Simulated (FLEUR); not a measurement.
```xyz
3
Lattice="3.1129 0.0000 0.0000 -1.5564 2.6958 0.0000 0.0000 0.0000 4.8698" Properties=species:S:1:pos:R:3 pbc="T T T"
Ta    0.0000    1.7972    1.2404
Ta    1.5564    0.8986    3.6294
N     0.0000    0.0000    0.0000
```

Space group P-3m1; a structure from a database of computed crystals, not necessarily the ambient phase.

These are results of Kohn-Sham DFT of a periodic cell, PBE, all-electron in FLEUR MaX-R8.1 (patched build s14), not measurements.

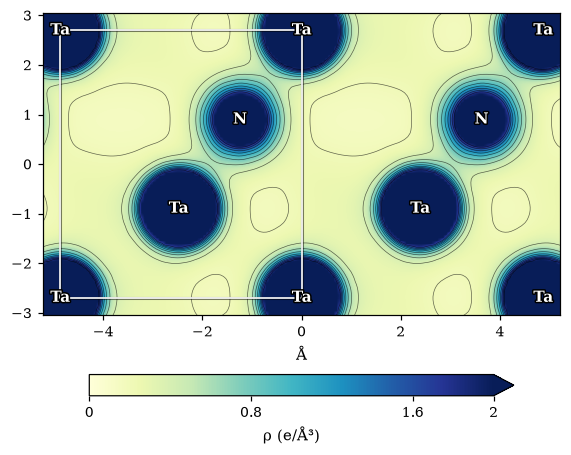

Ta2N. Electron density on the (110) plane of the conventional cell.

What does the map show?

The section cuts through Ta and N sites. Ta–N (2.18 Å): ρ at the midpoint is about 0.59 e/Å³. Ta–Ta (2.99 Å): the density is about 0.28 e/Å³ at the midpoint. Ta–Ta (3.06 Å): ρ is about 0.24 e/Å³ halfway. Between the atoms the lowest density in this plane is 0.15 e/Å³.

Timing: the PBE single point behind this (3 atoms in its input) needed 2.7 min (wall time) on one thread of Intel Xeon 6975P-C (Granite Rapids). Command: `inpgen -f crystal.txt -profile fastHighL; fleur`. The host was shared with other jobs.
